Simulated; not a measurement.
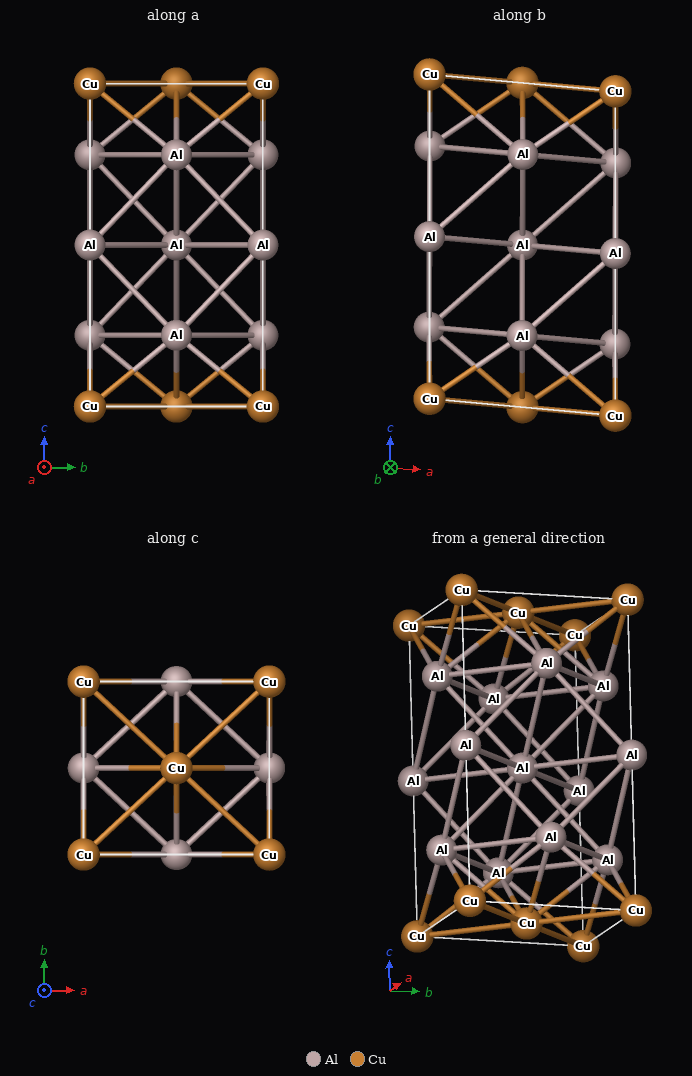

Ball-and-stick representation of a periodic structure, projected along the a axis, along the b axis, along the c axis and from a general direction. The conventional unit cell is outlined; an atom on or near a face, edge or corner is repeated at each equivalent position.

The box has a = 4.268 Å, b = 3.957 Å, c = 7.417 Å, α = 90.00°, β = 95.19°, γ = 90.00°.

Question: What ratio of elements does the structure have?

Answer: Al$_{3}$Cu. The cell holds 6 Al, 2 Cu, counting shared atoms by their share.

Question: What lattice type does the structure have?

Answer: Base-centred monoclinic.

Question: Space group?

Answer: C2/m (No. 12), with Al on 2c, Al on 4i and Cu on 2a.

It goes back to a structure listed in the Materials Project. The cell was then strained or its atoms displaced on purpose. It went into a calculation with the program.

At this level of theory the cell isn't at rest (stretched, at -4 GPa), so its distances can differ from those at equilibrium, the more so the softer the solid.

Cost: the PBEsol single point behind this (4 atoms in its input) took 15 s (wall time) on one thread (processor not recorded). Command: `dft run input.yaml --threads 1 --pin off --max-ram 1331MiB --backend cpu --events-out ev --progress --plain --runs-dir out`. The program was a development build.
